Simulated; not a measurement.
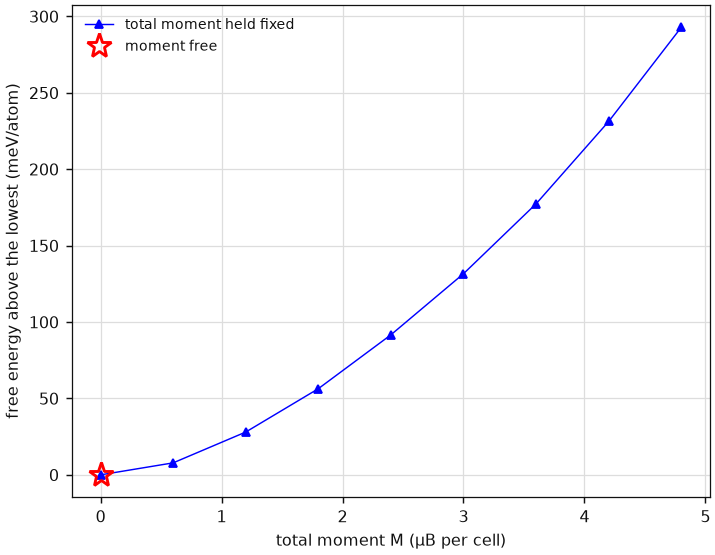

Fixed-spin-moment scan.
System: LaNi$_{2}$ (Fd-3m, 6 atoms in the cell).
Method: DFT, PBE, PAW, plane waves, scalar-relativistic; cutoff 420 eV, 6×6×6 k-mesh, Fermi–Dirac smearing of 0.05 eV, collinear spins.

What does the curve say about the magnetic state?

Among the held moments the energy is lowest at M = 0 μB. The best free run ends at M = 0.0 μB, at or below every held value. Antiparallel orders weren't tried, and these are the states found from these starts; lower ones may exist.

Timing: 11 timed runs behind this (inputs of 6 atoms) needed 4.3 to 8.3 s of wall time each (median 6.8 s), on 2 threads (processor not recorded). The program was a development build.
